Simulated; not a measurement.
Start from this file.

Space group I4/mmm (No. 139). a = 3.103 Å, b = 3.103 Å, c = 4.608 Å, α = 90.00°, β = 90.00°, γ = 90.00°
```csv
atom,site,symmetry,x,y,z
Nb,2b,4/mmm,0.5000,0.5000,0.0000
N,2a,4/mmm,0.0000,0.0000,0.0000
```

### What does this file describe?

The formula is NbN. It is body-centred tetragonal, space group I4/mmm (No. 139). Counting shared atoms by their share gives 2 Nb, 2 N, or 4 atoms. The polyhedra are NbN6 octahedra; they share corners and edges. The neighbours of Nb are six N in an octahedral arrangement at 2.19 to 2.30 Å. The coordination shell of N holds six Nb in an octahedral arrangement at 2.19 to 2.30 Å. Some metal-metal contacts may not be counted. The bonds build a three-dimensional framework.

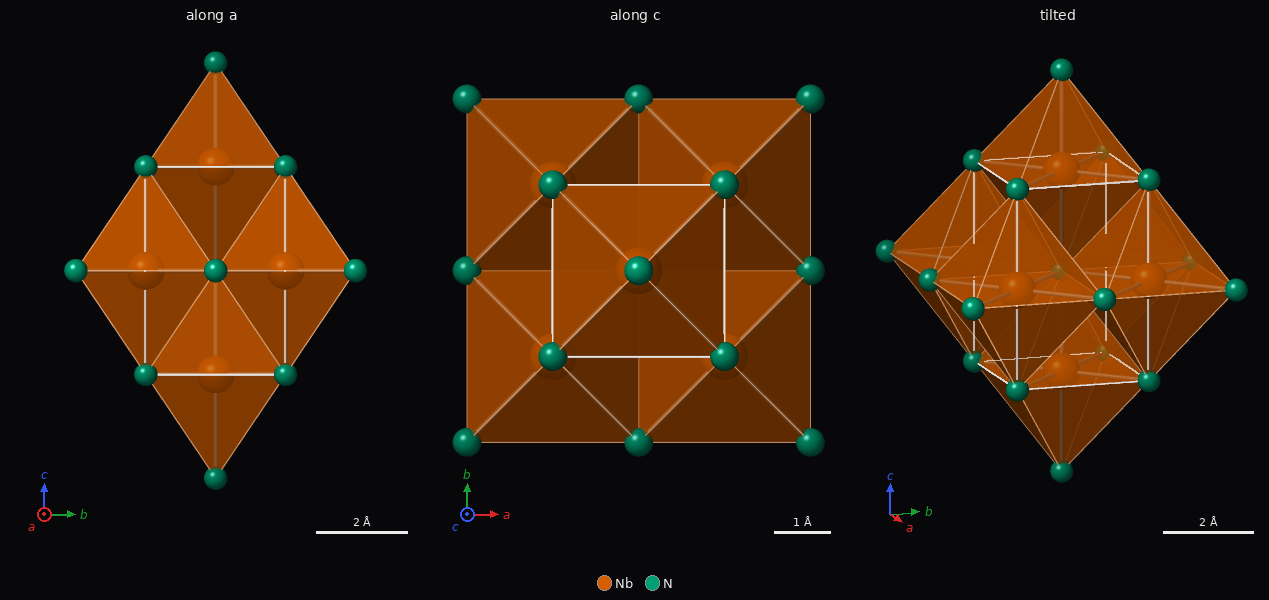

Drawn in the polyhedral manner and seen along the a axis, along the c axis and slightly off an axis. One conventional unit cell is framed, with atoms on its boundary repeated. Some neighbours outside the box are added. Colours: niobium orange, nitrogen teal.

Starting structure: a structure as deposited in the Crystallography Open Database. The cell was then strained or its atoms displaced on purpose. The program was used for an electronic-structure calculation on it.

At this level of theory the cell isn't at rest (stretched, at -6 GPa), so its distances can differ from those at equilibrium, the more so the softer the solid.

Cost: the PBE single point behind this (2 atoms in its input) took 14 s on one thread (processor not recorded). The program was a development build.
